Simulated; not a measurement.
Re (P6_3/mmc, No. 194): coordinates from a relaxation with DFT PBEsol, scalar-relativistic, plane waves, PAW.

```
Re
1.0
     2.75062    0.00000    0.00000
    -1.37531    2.38211    0.00000
     0.00000    0.00000    4.44190
Re
2
Direct
  0.33333 0.66667 0.25000
  0.66667 0.33333 0.75000
```

Q: What will an integrated-DPC-like image along [100] show? Simulated as the projected potential of neutral atoms (B = 0.5 Å²) blurred by a 0.94 Å probe, the thin-sample limit of integrated differential phase contrast. Shot noise and the speckle of an amorphous layer were added.

A: The columns repeat on a rectangular net of 2.38 × 4.44 Å (plane group p2mg). All columns are alike (Re). The shortest distance between visible columns is 2.36 Å in projection. Along the beam the structure repeats every 2.75 Å (by the cell; the image doesn't show it).

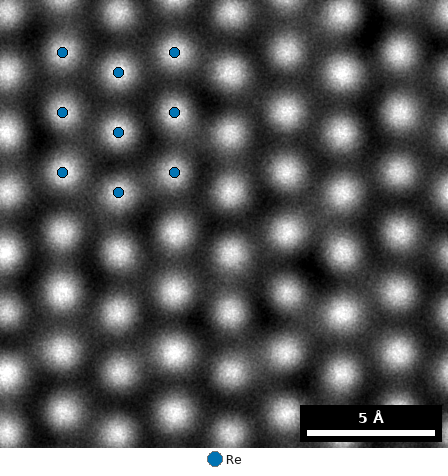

The simulated image, with the columns of the model marked in one corner.

Time and hardware: the PBEsol cell relaxation behind this (2 atoms in its input) took 25 s on one thread (processor not recorded). The program was a development build.
